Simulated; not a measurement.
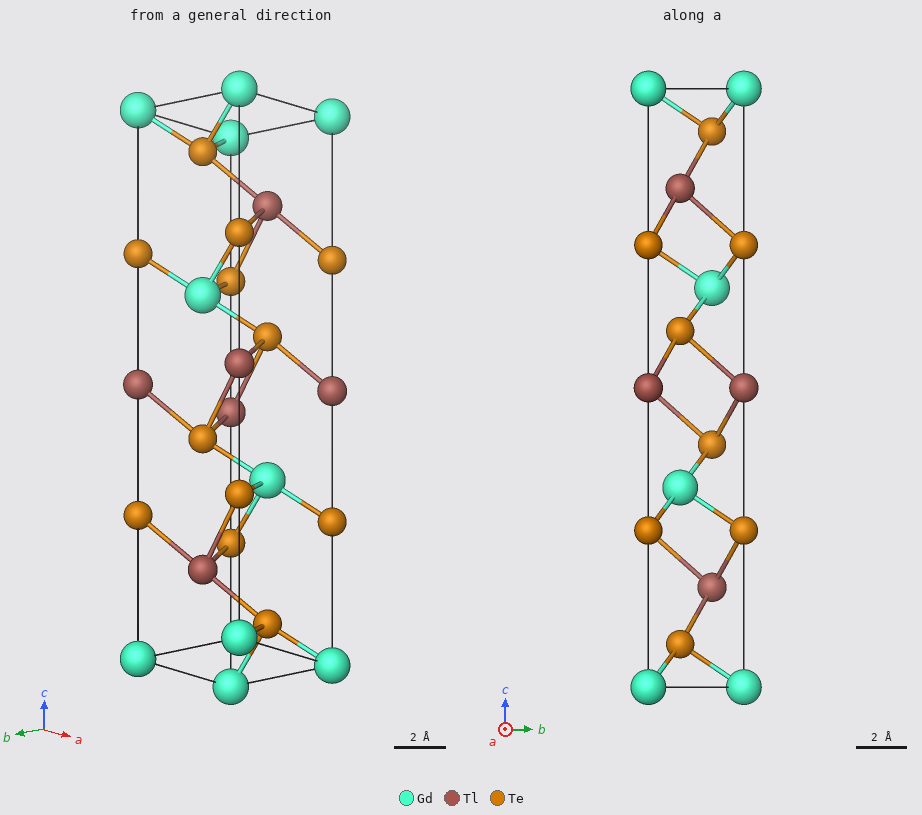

Crystal structure, ball-and-stick style, seen from a general direction and along the a axis. The edges of the conventional unit cell are marked.

> Which compound is drawn?

GdTlTe2. The cell holds 3 Gd, 3 Tl, 6 Te, counting shared atoms by their share.

> Which of the Bravais lattices applies?

Rhombohedral (trigonal R) lattice; the crystal system is trigonal.

> Determine the space group.

R-3m (No. 166), with Gd on 3a, Tl on 3b and Te on 6c.

> Give the prototype.

Α-NaFeO₂ type.

> What extended units do the bonds make?

The bonds build a three-dimensional framework.

Its origin is a structure listed in the Materials Project. Earlier steps of the study, as a rule a relaxation of our own, may have changed the cell and positions, so they can lie some per cent off the listed ones. It was the input of a calculation with the program.

The run behind this (4 atoms in its input) took 26 s (wall time) on 2 threads of Intel Xeon Platinum 8259CL (Skylake/Cascade Lake), with a peak memory of 0.94 GiB. The host was shared with other jobs. The program was a development build.
